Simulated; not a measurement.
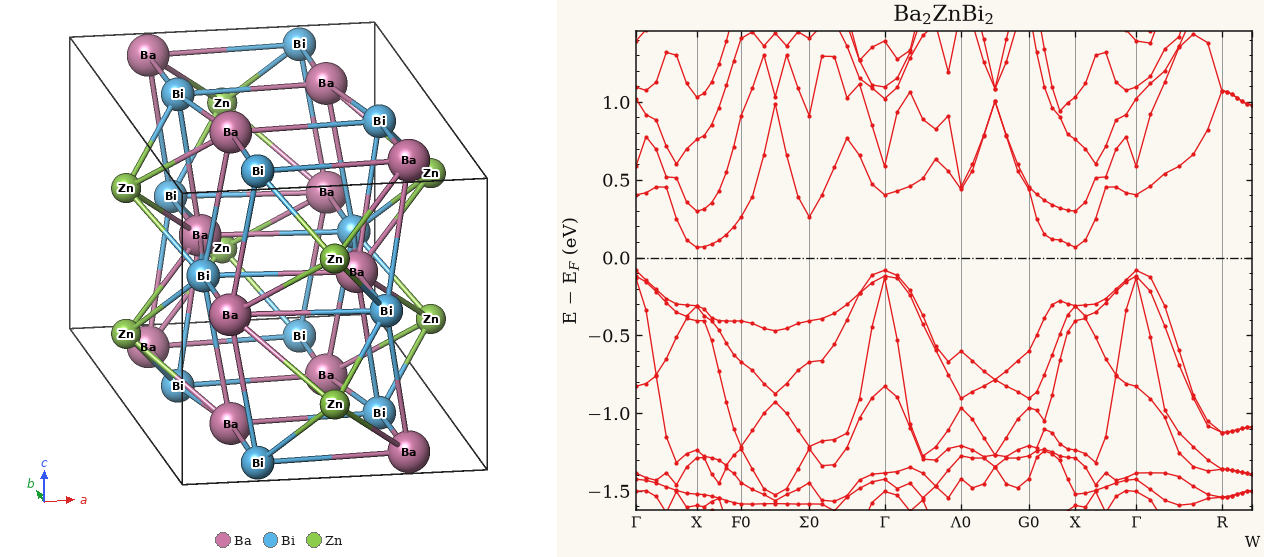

Band structure, beside the structure. Energies are counted from the Fermi level. The path runs straight from each named point to the next. The path has few k points, so lines between them are rough.

Calculation on Ba2ZnBi2, space group Ibam, 10 atoms in the cell, a database entry, rescaled.

Method: DFT with PBE, PAW plane waves, no spin polarisation, 6×6×6 k mesh, 420 eV cutoff.

Read off the fundamental gap and say whether it is direct.

Answer. The material is gapped. The gap along this path is 0.15 eV and indirect, from the valence-band top at Γ to the conduction-band bottom at X; the smallest direct gap is 0.38 eV, at X. It is not wide against the smearing used.

How many bands meet at the valence-band top?

Answer. The top valence level at Γ is a single band, not degenerate (spin aside). The next level lies only 0.04 eV lower.

How much do the top valence band and the lowest conduction band disperse along the path?

Answer. The top valence band spans 1.0 eV and the lowest conduction band 1.0 eV.

What are the direct gaps at Γ, G0 and R?

Answer. The direct gaps are 0.49 eV at Γ, 1.04 eV at G0 and 2.20 eV at R.

Spin-orbit coupling is left out, which matters for Bi.

Time and hardware: the run behind this (10 atoms in its input) took 2.4 min on one thread (processor not recorded). Command: `dft run input.yaml --threads 1 --pin off --max-ram 2560MiB --backend cpu --events-out ev --progress --plain --runs-dir out`. The program was a development build.
